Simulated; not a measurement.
AlAs

```xyz
8
Lattice="5.6608 0.0000 0.0000 0.0000 0.0000 -5.6608 0.0000 5.6608 0.0000" Properties=species:S:1:pos:R:3 pbc="T T T"
As    4.2456    1.4152   -4.2456
As    1.4152    4.2456   -4.2456
As    1.4152    1.4152   -1.4152
As    4.2456    4.2456   -1.4152
Al    2.8304    0.0000   -2.8304
Al    0.0000    2.8304   -2.8304
Al    0.0000    0.0000    0.0000
Al    2.8304    2.8304    0.0000
```

Space group F-43m; computed pressure about 3 GPa in this cell.

These are results of an electronic-structure code, Kohn-Sham DFT of a periodic cell, PBE, built-in PAW, not measurements.

What can the converged valence pseudo-density and electron localisation function tell about the bonding?

Answer. Al–As (2.45 Å): ρ at the midpoint is about 0.48 e/Å³; the ELF peaks at about 0.90 between the atoms, as expected for a shared electron pair.

Does the calculation give a band gap?

Answer. It is gapped, with a Kohn–Sham gap of 1.4 eV on the k-point mesh, an upper bound to the gap of this method.

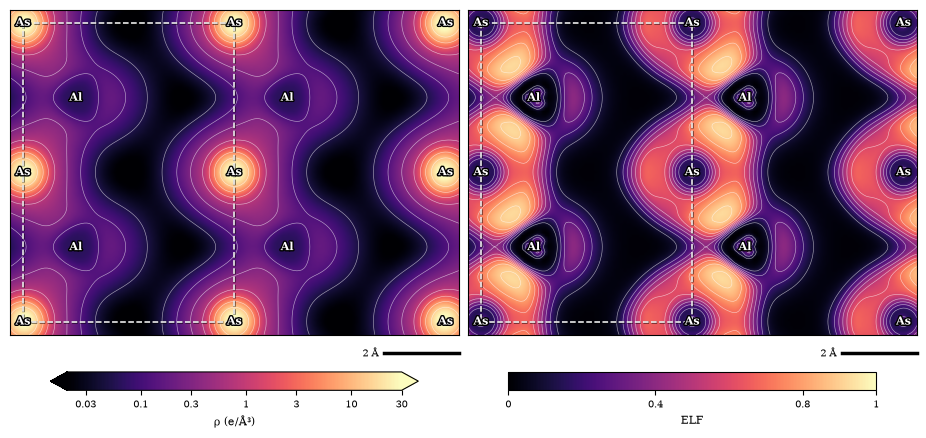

Computed valence pseudo-density and electron localisation function on the (101) plane of the conventional cell, in this order. 

Core electrons are frozen (PAW), and the valence fields are smoothed inside the atomic spheres.

Run time: the PBE single point behind this (2 atoms in its input) took 3 s (wall time) on 2 threads of Intel Xeon at 2.5 GHz (Skylake/Cascade Lake), with a peak memory of 0.33 GiB. Launch command: `dft run input.yaml --threads 2 --pin off --max-ram 5632MiB --backend cpu --events-out ev --progress --plain --runs-dir out`. The host was shared, so the time is rough. The program was a development build.
